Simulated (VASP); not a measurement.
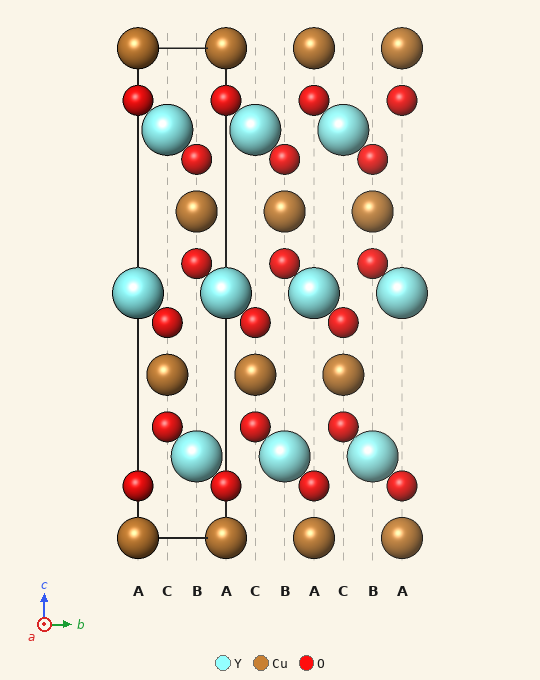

The picture looks along a close-packed row of the hexagonal mesh; c points upwards. The dashed lines mark the three columns A (0, 0), B (1/3, 2/3) and C (2/3, 1/3). The sequence starts with the first layer at or above the cell's origin.

System YCuO₂; source of the atomic positions: a cell listed in the Materials Project, as set up for an electronic-structure calculation.

Give the sequence of layers in one repeat, with element and column.

Cu(A) – O(A) – Y(B) – O(C) – Cu(C) – O(C) – Y(A) – O(B) – Cu(B) – O(B) – Y(C) – O(A) (twelve layers in 17.02 Å).

How are the O layers alone stacked?

O layers alone: ACCBBA, a sequence in which some neighbouring layers lie directly above each other.

Which positions between or in the O layers do the other atoms fill?

Y: three octahedral sites; Cu: three linear sites (per hexagonal cell).

Heights of the layers:

```
layer  atoms (column)  height (Å)  to next (Å)
    1           Cu(A)        0.00         1.81
    2            O(A)        1.81         1.02
    3            Y(B)        2.84         1.02
    4            O(C)        3.86         1.81
    5           Cu(C)        5.67         1.81
    6            O(C)        7.48         1.02
    7            Y(A)        8.51         1.02
    8            O(B)        9.53         1.81
    9           Cu(B)       11.35         1.81
   10            O(B)       13.16         1.02
   11            Y(C)       14.18         1.02
   12            O(A)       15.21         1.81
```

The PBE single point behind this (4 atoms in its input) needed 5.4 min of wall time on one MPI rank of Intel Xeon Platinum 8488C (Sapphire Rapids). The command was `mpirun -np 1 vasp_std > vasp.out`. The host was shared, so the time is rough.
